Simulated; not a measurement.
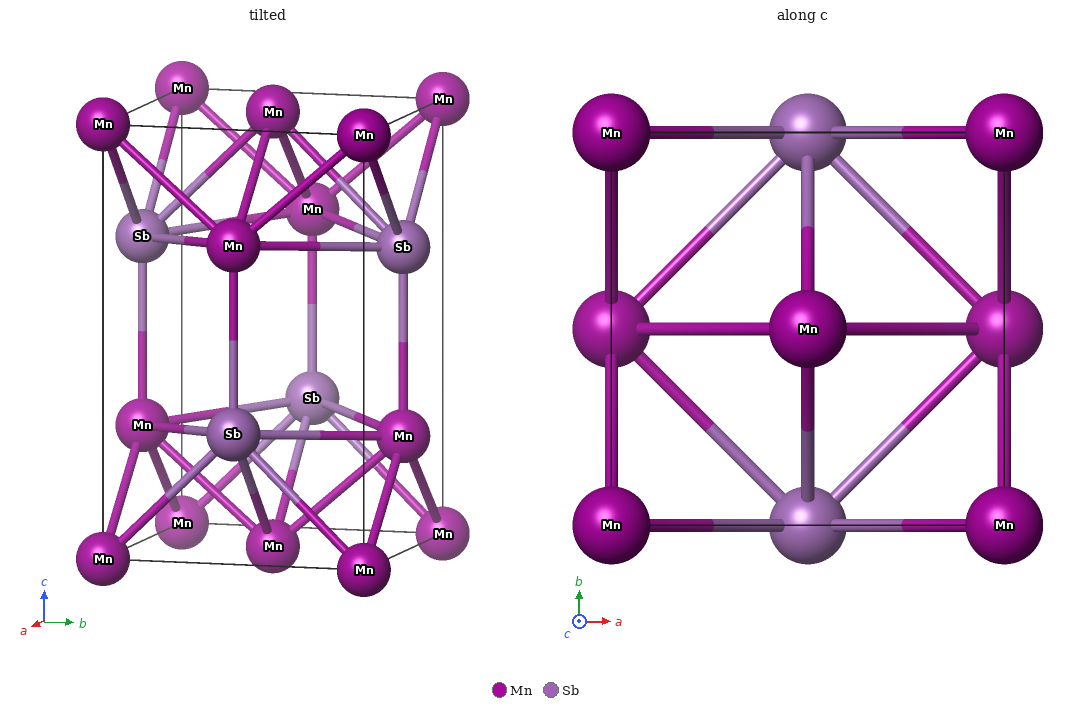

An orthographic ball-and-stick view of the structure, slightly off an axis and along the c axis. The parallelepiped is the conventional unit cell. Cell: a = 3.85 Å, b = 3.85 Å, c = 6.21 Å, α = 90.00°, β = 90.00°, γ = 90.00°.

The model was built from a structure as deposited in the Crystallography Open Database. Earlier steps of the study, as a rule a relaxation of our own, may have changed the cell and positions, so they can lie some per cent off the listed ones. It was run through an electronic-structure code as a DFT input.

Q: Describe the arrangement of the atoms.

A: Chemical formula Mn2Sb. Space group: P4/nmm (No. 129). Lattice: primitive tetragonal. The cell comprises 2 formula units: 4 Mn, 2 Sb. The coordination, counted out to bonding distance, is Mn 8 to 9 (mean 8.5) and Sb 9. Some metal-metal contacts may not be counted.

Results below were computed with DFT PBEsol, scalar-relativistic, plane waves, PAW; the settings were E_cut = 420 eV, the zone sampled with 10×10×6 points, Gaussian smearing of 0.1 eV, collinear spins.

Q: Which atoms carry magnetic moments in this run, and how do they order?

A: The state reached is ferrimagnetic. Sizes: Mn 1.5 to 3.0 μB; net moment 3.1 μB in the run's cell of 6 atoms.

Q: What is the band gap, if any?

A: No gap: in this calculation bands cross the Fermi level.

Q: How charged are the atoms, by the Bader scheme?

A: Mn +0.06 to +0.29 e; Sb -0.35 e.

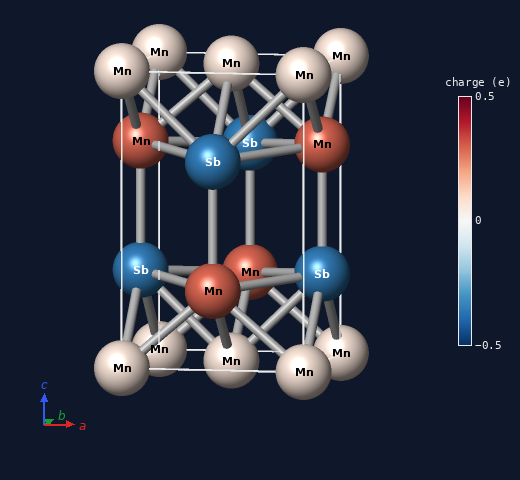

The atoms coloured by those charges. The run's cell of 6 atoms is drawn.

Q: Can this geometry be taken as optimised?

A: Yes. All forces vanish to within 0.01 eV/Å. The pressure is 0.0 GPa, close to zero.

Time and hardware: the run behind this (6 atoms in its input, 2 SCF iterations) took 4.4 min on one thread of Arm Neoverse V1, with a peak memory of 1 GiB. Command: `dft run input.yaml --threads 1 --pin off --max-ram 2560MiB --backend cpu --events-out ev --progress --plain --runs-dir out`. The host was shared, and the program was a development build.
